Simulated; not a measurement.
Run report: Li3Sb, band-structure calculation (part 1 of 2)

The run: band-structure calculation of Li3Sb (Fm-3m, 4 atoms in the cell). Method and program: DFT, HSE06 with spin-orbit coupling, plane waves, PAW (unnamed code).

The structure derives from an entry of the Crystallography Open Database. The geometry comes from this level: r2SCAN. Figures and captions count atoms from 1; the log counts them from 0 in places.

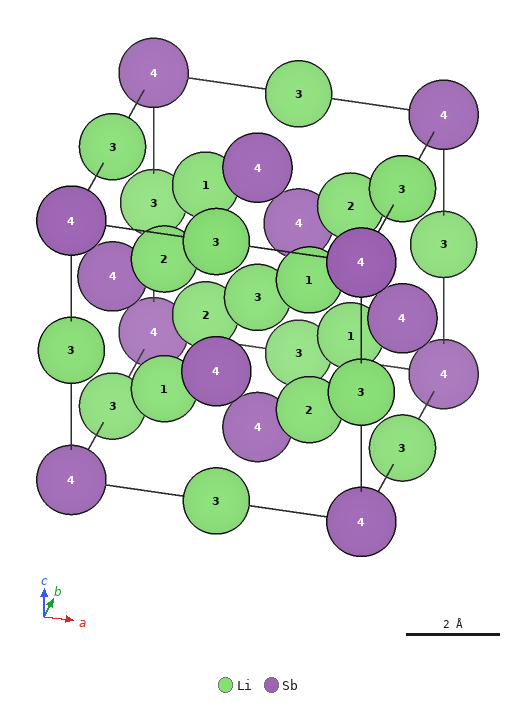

Fig. 1: The structure (spheres-only view of the cell 4 times as large as that of the calculation, set on its symmetry axes, seen at an oblique angle; atoms are numbered from 1 in the order of the input).

**Summary**

```csv
quantity,value
outcome,converged
space group (tolerance 0.01 Å),Fm-3m (225)
electrons treated,24
free energy,−7103.7342 eV
Fermi energy,5.960 eV
gap on the k-point mesh,0.98 eV
net moment of the cell,0.00 μB
integrated absolute moment,0.00 μB
hardware,"2 threads of Arm Neoverse V2, 24 GiB of memory available, shared host"
wall time,2.1 min (CPU time 3.9 min)
peak memory,1.6 GiB
```

**Input file**
```yaml
crystal:
  lattice:
    - [0.0, 3.2714634315, 3.2714634315]
    - [3.2714634315, 0.0, 3.2714634315]
    - [3.2714634315, 3.2714634315, 0.0]
  atoms:
    - { symbol: Li, position: [0.25, 0.25, 0.25] }
    - { symbol: Li, position: [0.75, 0.75, 0.75] }
    - { symbol: Li, position: [0.5, 0.5, 0.5] }
    - { symbol: Sb, position: [0.0, 0.0, 0.0] }
kpoints:
  mp_grid: { grid: [4, 4, 4] }
  band_path:
    path:
      - [0.0, 0.0, 0.0]
      - [0.5, 0.0, 0.5]
      - [0.625, 0.25, 0.625]
      - [0.375, 0.375, 0.75]
      - [0.5, 0.5, 0.5]
      - [0.5, 0.25, 0.75]
      - [-0.072917, 0.0, 0.072917]
      - [0.0, 0.5, 0.5]
    npoints: 1
hamiltonian:
  xc: hse06
scf:
  occupations: { method: fermi_dirac, width: 0.02 }
  n_extra_bands: 10
magnetization:
  noncollinear: true
  spin_orbit: true
output:
  eigenvalues: true
  write_density: true
  write_potential: true
  elf: true
  volumetric_format: npy
```

Launch command:
```bash
dft run input.yaml --threads 2 --pin off --max-ram 2211MiB --backend cpu --events-out ev --progress --plain --runs-dir out
```

**What the program printed**
```
scf.n_extra_bands = 10 over 24 filled bands (N_el = 24.0): the run solves 34 bands
Engine: dft, aarch64-unknown-linux-gnu
Pseudopotentials: kind: paw_fr
Pseudopotential: Li, paw_fr, valence charge 3, recommended cutoff 420 eV (normal), Li.paw#standard-fr
Pseudopotential: Sb, paw_fr, valence charge 15, recommended cutoff 420 eV (normal), Sb.paw#standard-fr
Functional definition: HSE06
  parameter a = 0.25
  parameter omega = 0.11/bohr
  exchange = pbe_x - a*pbe_x_sr(omega) + a*exact_x_sr(omega)
  correlation = pbe_c
non-collinear run that drives no moment, with spin-orbit: no starting moment large enough to seed its density (crystal.atoms[].spin), no starting occupations that ask for one, no magnetisation constraint and no magnetic field, so the semilocal B_xc is pinned to zero
Crystal: 4 atoms, lattice volume = 70.025 Å³
Basis set: ecut = 420 eV, 1363 PW (Γ)
Bands: 34, of which v1, the nominal top of the filled ones, is band 24 counted from 1 (23 counted from 0)
Symmetry: 48 space group operations + 48 with time reversal
Magnetic group: BNS 225.117 (UNI 1619), of the structure as read, at distance tolerance 4.1e-5 Å
k-points: 8 of 64
Projection manifold: j_resolved (fully-relativistic pseudo-atomic orbitals)
Non-local potential: Li, projectors of the file, l = 0: 3, l = 1: 4, l = 2: 2
Non-local potential: Sb, projectors of the file, l = 0: 2, l = 1: 4, l = 2: 4, l = 3: 4
PAW form: soft (Blöchl's): semilocal exchange-correlation on the pseudo side does not see the compensation charge
PAW frozen core: Sb, regenerated for the run's functional, and the local potential with it (the file was generated under x = pbe(κ = 0.804, μ = 0.2195149727645171), c = pbe(β = 0.06672455060314922))
PAW one-centre angular grid: Li, 110 points (default); XC on 96 Gauss nodes
PAW one-centre angular grid: Sb, 590 points (default); XC on 160 Gauss nodes
Initial density: superposition of atomic densities (chi_scale 0.1, normalization cell, long waves kept (reshape's long-wave potential 0.00 eV rms))
Initial wavefunctions: pseudopotential atomic-orbital guess
Functional: x = pbe(κ = 0.804, μ = 0.2195149727645171), c = pbe(β = 0.06672455060314922), warm-up for x = pbe(κ = 0.804, μ = 0.2195149727645171) + 0.25 (exact − pbe) at short range (hse, ω = 0.20786987370883472 Å⁻¹), c = pbe(β = 0.06672455060314922); HSE06 as pw.x's `hse` composes it (authors' and Libxc's form: `xc: wpbeh`)
SCF iter   1: F=—  HF=-7103.629611 eV  |F-HF|=—  |Δ(HF+E_count)|=         —  Δρ=2.35e-2  dr2=4.82e-1  dr2_m=0.00e0 (ungated)  ethr=1.00e-1  |M|=0.00e0 ∫|m|=0.00e0 μB  |m|>n=0.0e0 m-floor=0.0e0 τ_xc=0.0e0  β_m=0.30  ⟨swp⟩=6.6  Hψ=976  notcnv=0
preconditioner: auto → none  [insulator: Δε(μ)=0.157 eV  Ē_g=7.726 eV  σ=0.020 eV  W_gap=0.96  n_scr=14 (ndim 8)  ℏωp=12.6 eV  f_vac=0.000  D(μ)=0.14/eV (n_scr^D=0)]
SCF iter   2: F=—  HF=-7103.478818 eV  |F-HF|=—  |Δ(HF+E_count)|=   1.51e-1  Δρ=1.50e-2  dr2=1.04e-1  dr2_m=0.00e0 (ungated)  ethr=2.01e-3  |M|=0.00e0 ∫|m|=0.00e0 μB  |m|>n=0.0e0 m-floor=0.0e0 τ_xc=0.0e0  β_m=0.41  ⟨swp⟩=4.2  Hψ=717  notcnv=0  defer=2
SCF iter   3: F=—  HF=-7103.464340 eV  |F-HF|=—  |Δ(HF+E_count)|=   1.45e-2  Δρ=6.76e-3  dr2=1.65e-2  dr2_m=0.00e0 (ungated)  ethr=4.34e-4  |M|=0.00e0 ∫|m|=0.00e0 μB  |m|>n=0.0e0 m-floor=0.0e0 τ_xc=0.0e0  β_m=0.64  ⟨swp⟩=5.2  Hψ=700  notcnv=0  defer=6
iter 4 solved again at ethr=3.87e-7 eV; its pass at ethr=6.89e-5 eV (dr2=9.30e-5 eV) is discarded
SCF iter   4: F=—  HF=-7103.467812 eV  |F-HF|=—  |Δ(HF+E_count)|=   3.47e-3  Δρ=4.61e-4  dr2=9.04e-5  dr2_m=0.00e0 (ungated)  ethr=3.87e-7  |M|=0.00e0 ∫|m|=0.00e0 μB  |m|>n=0.0e0 m-floor=0.0e0 τ_xc=0.0e0  β_m=0.64  ⟨swp⟩=4.9  Hψ=1475  notcnv=0  defer=8
SCF iter   5: F=-7103.467828 eV  HF=-7103.467826 eV  |F-HF|=2.07e-6  |Δ(HF+E_count)|=   1.40e-5  Δρ=9.14e-5  dr2=4.30e-6  dr2_m=0.00e0 (ungated)  ethr=3.77e-7  |M|=0.00e0 ∫|m|=0.00e0 μB  |m|>n=0.0e0 m-floor=0.0e0 τ_xc=0.0e0  ⟨swp⟩=3.5  Hψ=524  notcnv=0  defer=6
SCF 1 stopped early in 5 iterations: F = -7103.467828 eV  dr2 = 4.30e-6
  greatest PAW one-centre occupation: 1.000 electrons in one spin orbital (limit 2), on the Li atom at site 0 (counted from 0), in its partial waves of l = 0
Projection manifold: j_resolved (fully-relativistic pseudo-atomic orbitals)
Initial density: handed on by an earlier stage of this run
Initial wavefunctions: those handed on with the density
Functional: x = pbe(κ = 0.804, μ = 0.2195149727645171) + 0.25 (exact − pbe) at short range (hse, ω = 0.20786987370883472 Å⁻¹), c = pbe(β = 0.06672455060314922); HSE06 as pw.x's `hse` composes it (authors' and Libxc's form: `xc: wpbeh`)
Exchange kernel: α = 0.2500, screened, ω = 0.2079 Å⁻¹, Wigner–Seitz truncation, v(0) = 1040.7294 eV·Å³, q-mesh 4×4×4, nearest image of the exchange supercell L = 18.51 Å, pair-density grid 18×18×18, without the augmentation charges, whose exchange is taken in its separable form by FFT convolution over the k-point mesh (sized by the pseudopotential files, 27×27×27 at the most), smooth part of the exact exchange by density-matrix convolution
Frozen-core exchange: fock
SCF iter   1: F=—  HF=-7103.732866 eV  |F-HF|=—  |Δ(HF+E_count)|=         —  Δρ=3.08e-3  dr2=5.65e-3  dr2_m=0.00e0 (ungated)  ethr=1.79e-7  |M|=0.00e0 ∫|m|=0.00e0 μB  |m|>n=0.0e0 m-floor=0.0e0 τ_xc=0.0e0  β_m=0.30  ⟨swp⟩=10.5  Hψ=1426  notcnv=0
preconditioner: auto → none  [insulator: Δε(μ)=0.982 eV  Ē_g=9.042 eV  σ=0.020 eV  W_gap=1.00  n_scr=14 (ndim 8)  ℏωp=12.6 eV  f_vac=0.000  D(μ)=0.00/eV (n_scr^D=0)]
SCF iter   2: F=—  HF=-7103.731508 eV  |F-HF|=—  |Δ(HF+E_count)|=   1.36e-3  Δρ=9.95e-4  dr2=6.08e-4  dr2_m=0.00e0 (ungated)  ethr=1.79e-7  |M|=0.00e0 ∫|m|=0.00e0 μB  |m|>n=0.0e0 m-floor=0.0e0 τ_xc=0.0e0  β_m=0.60  ⟨swp⟩=4.9  Hψ=977  notcnv=0
SCF iter   3: F=—  HF=-7103.734156 eV  |F-HF|=—  |Δ(HF+E_count)|=   2.65e-3  Δρ=3.88e-4  dr2=1.00e-4  dr2_m=0.00e0 (ungated)  ethr=1.79e-7  |M|=0.00e0 ∫|m|=0.00e0 μB  |m|>n=0.0e0 m-floor=0.0e0 τ_xc=0.0e0  β_m=0.60  ⟨swp⟩=4.5  Hψ=797  notcnv=0
SCF iter   4: F=—  HF=-7103.734137 eV  |F-HF|=—  |Δ(HF+E_count)|=   1.98e-5  Δρ=5.23e-5  dr2=4.53e-6  dr2_m=0.00e0 (ungated)  ethr=1.79e-7  |M|=0.00e0 ∫|m|=0.00e0 μB  |m|>n=0.0e0 m-floor=0.0e0 τ_xc=0.0e0  β_m=0.78  ⟨swp⟩=3.0  Hψ=502  notcnv=0
SCF iter   5: F=-7103.734167 eV  HF=-7103.734167 eV  |F-HF|=3.23e-7  |Δ(HF+E_count)|=   3.02e-5  Δρ=2.95e-5  dr2=7.97e-7  dr2_m=0.00e0 (ungated)  ethr=3.59e-9  |M|=0.00e0 ∫|m|=0.00e0 μB  |m|>n=0.0e0 m-floor=0.0e0 τ_xc=0.0e0  ⟨swp⟩=4.6  Hψ=878  notcnv=0
SCF 2 stopped early in 5 iterations: F = -7103.734167 eV  dr2 = 7.97e-7
  greatest PAW one-centre occupation: 0.999 electrons in one spin orbital (limit 2), on the Li atom at site 1 (counted from 0), in its partial waves of l = 0
hybrid outer 1: dexx = +3.382e-3 eV, tail = 1.74e-5 eV
Projection manifold: j_resolved (fully-relativistic pseudo-atomic orbitals)
Exchange kernel: α = 0.2500, screened, ω = 0.2079 Å⁻¹, Wigner–Seitz truncation, v(0) = 1040.7294 eV·Å³, q-mesh 4×4×4, nearest image of the exchange supercell L = 18.51 Å, pair-density grid 18×18×18, without the augmentation charges, whose exchange is taken in its separable form by FFT convolution over the k-point mesh (sized by the pseudopotential files, 27×27×27 at the most), smooth part of the exact exchange by density-matrix convolution
Frozen-core exchange: fock
SCF iter   1: F=—  HF=-7103.734151 eV  |F-HF|=—  |Δ(HF+E_count)|=         —  Δρ=2.61e-5  dr2=1.14e-6  dr2_m=0.00e0 (ungated)  ethr=3.62e-7  |M|=0.00e0 ∫|m|=0.00e0 μB  |m|>n=0.0e0 m-floor=0.0e0 τ_xc=0.0e0  β_m=0.30  ⟨swp⟩=5.4  Hψ=627  notcnv=0
preconditioner: auto → none  [insulator: Δε(μ)=0.983 eV  Ē_g=9.031 eV  σ=0.020 eV  W_gap=1.00  n_scr=14 (ndim 8)  ℏωp=12.6 eV  f_vac=0.000  D(μ)=0.00/eV (n_scr^D=0)]
iter 2 solved again at ethr=2.12e-10 eV; its pass at ethr=4.13e-9 eV (dr2=5.08e-8 eV) is discarded
SCF iter   2: F=-7103.734150 eV  HF=-7103.734150 eV  |F-HF|=2.01e-8  |Δ(HF+E_count)|=   2.14e-7  Δρ=9.98e-6  dr2=5.96e-8  dr2_m=0.00e0 (ungated)  ethr=2.12e-10  |M|=0.00e0 ∫|m|=0.00e0 μB  |m|>n=0.0e0 m-floor=0.0e0 τ_xc=0.0e0  ⟨swp⟩=3.1  Hψ=1190  notcnv=0  defer=1
SCF 3 converged in 2 iterations: F = -7103.734150 eV  dr2 = 5.96e-8
```

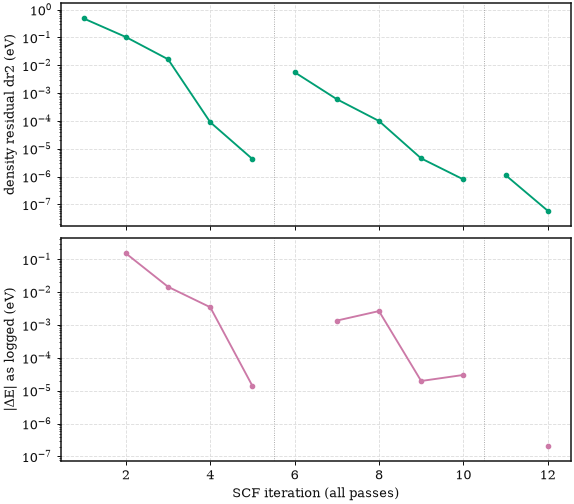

Fig. 2: Convergence of the self-consistent field: density residual dr2 and size of the energy change against the SCF iteration. The run starts with a semilocal functional; after that each stretch between dotted lines is one SCF of the hybrid functional between two exact rebuilds of the exchange operator by the outer loop. Early passes are stopped at a loose threshold. The passes take 5, 5 and 2 iterations.

```
hybrid outer 2: dexx = +6.818e-8 eV, tail = 1.24e-7 eV, Δε = 2.06e-3 eV (about 3.50e-4 eV left of the loop's levels)
NSCF: frozen V_eff on 8 k-points
hybrid SCF converged: 2 outer / 7 inner (+5 warm-up), last move |dexx| = 6.82e-8 eV, tail = 1.24e-7 eV
Magnetization: |M| = 0.0000 μB,  M = (+0.0000, +0.0000, +0.0000) μB
Absolute magnetization: 0.0000 μB (∫|m|)
  site 0: m = (+0.0000, +0.0000, +0.0000) μB, |m| = 0.0000 μB  (R = 1.17 Å)
  site 1: m = (+0.0000, +0.0000, +0.0000) μB, |m| = 0.0000 μB  (R = 1.17 Å)
  site 2: m = (+0.0000, +0.0000, +0.0000) μB, |m| = 0.0000 μB  (R = 1.17 Å)
  site 3: m = (+0.0000, +0.0000, +0.0000) μB, |m| = 0.0000 μB  (R = 1.17 Å)
Free energy (F): -7103.734150 eV
Frozen-core exchange: fock
Harris-Foulkes:  -7103.734151 eV  (|F-HF|=2.01e-8)
Internal energy: -7103.734150 eV  (E = F + TS)
E sigma→0 (E₀):  -7103.734150 eV
Fermi energy:    5.960205 eV
--- Per-component energies (eV) ---
  E_band       = -504.731356
  E_kinetic    = 274.512937
  E_local      = -2157.907367  (includes V_loc(G=0)·N_el)
  E_nonlocal   = 263.866697
  E_hartree    = 923.326825
  E_xc         = -138.759561
  E_vxc        = -112.777498  (∫ρ·V_xc dr)
  E_exx        = -74.650833  (= α·E_x^exact, valence–valence)
  E_paw        = -4602.654326  (= ΣΔE_a)
  E_vpaw       = -469.775855  (= ΣTr[D̂ρ^β])
  E_aug_tail   = 0.000037  (compensation charges beyond the density's cutoff)
  E_ewald      = -1591.499448
  E_core_change = 0.030888  (= ΣΔE_core)
  E_smearing   = -0.000000  (= −TS)
  E_closure    = 0.000000  (closes the sum)
  Σ components = -7103.734150   (vs F -7103.734150, Δ=0.00e0)
--- Band table (eV; the first three rows and the last of 8) ---
  k-point 0: bands = ["-45.1504", "-45.1504", "-44.1746", "-44.1746", "-44.1639", "-44.1639", "-25.5128", "-25.5128", "-25.5128", "-25.5128", "-24.2486", "-24.2486", "-24.2420", "-24.2420", "-24.2420", "-24.2420", "-5.0269", "-5.0269", "4.7880", "4.7880", "5.4729", "5.4729", "5.4729", "5.4729", "8.3177", "8.3177", "8.8416", "8.8416", "8.8416", "8.8416", "8.8566", "8.8566", "11.0646", "11.0646"]
  k-point 1: bands = ["-45.1502", "-45.1502", "-44.1731", "-44.1731", "-44.1654", "-44.1654", "-25.5127", "-25.5127", "-25.5120", "-25.5120", "-24.2477", "-24.2477", "-24.2420", "-24.2420", "-24.2412", "-24.2412", "-4.6733", "-4.6733", "2.6071", "2.6071", "4.6326", "4.6326", "5.0250", "5.0250", "8.3915", "8.3915", "8.8539", "8.8539", "8.8755", "8.8755", "10.8900", "10.8900", "10.9286", "10.9286"]
  k-point 2: bands = ["-45.1500", "-45.1500", "-44.1693", "-44.1693", "-44.1692", "-44.1692", "-25.5126", "-25.5126", "-25.5112", "-25.5112", "-24.2470", "-24.2470", "-24.2418", "-24.2418", "-24.2404", "-24.2404", "-4.2080", "-4.2080", "0.9835", "0.9835", "4.3467", "4.3467", "4.7427", "4.7427", "8.0573", "8.0573", "8.0667", "8.0667", "8.2763", "8.2763", "11.9654", "11.9654", "14.1360", "14.1360"]
  k-point 7: bands = ["-45.1497", "-45.1497", "-44.1692", "-44.1692", "-44.1692", "-44.1692", "-25.5116", "-25.5116", "-25.5115", "-25.5115", "-24.2462", "-24.2462", "-24.2410", "-24.2410", "-24.2407", "-24.2407", "-3.8755", "-3.8755", "1.9339", "1.9339", "2.2187", "2.2187", "2.5831", "2.5831", "8.8402", "8.8402", "9.2579", "9.2579", "11.0296", "11.0296", "11.0474", "11.0474", "13.8559", "13.8559"]
```
